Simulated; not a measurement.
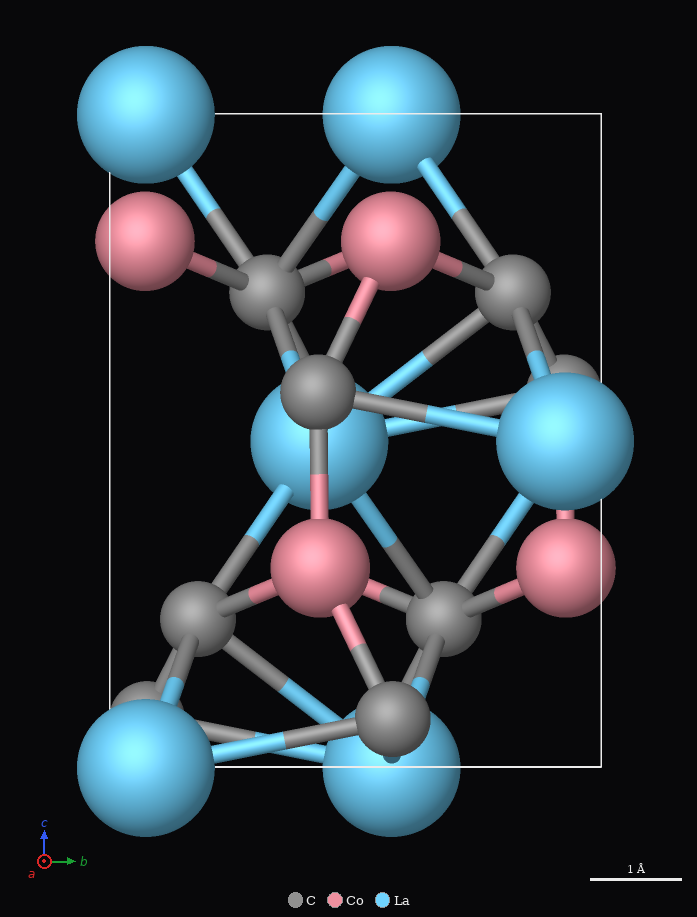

Ball-and-stick drawing of the structure, looking along the a axis. The frame is the conventional unit cell; atoms at its boundary are shown with their periodic copies.

The cell is given by a = 5.41 Å, b = 5.40 Å, c = 7.34 Å, α = 90.00°, β = 102.00°, γ = 90.00°.

Pairs joined by sticks: C–C up to 1.76 Å, C–Co up to 2.47 Å, C–La up to 3.43 Å (cut-off distances).

The composition is LaCoC₂.

**Lattice type?**

Base-centred monoclinic.

**Describe the connectivity.**

The bonds build a three-dimensional framework.

The structure was taken from a structure listed in the Materials Project. Earlier steps of the study, as a rule a relaxation of our own, may have changed the cell and positions, so they can lie some per cent off the listed ones. It went into a calculation with the program.

Timing: the PBEsol single point behind this (16 atoms in its input) took 5 s (wall time) on 8 threads of Arm Neoverse V2, with a peak memory of 1.1 GiB. The host was shared with other jobs. The program was a development build.
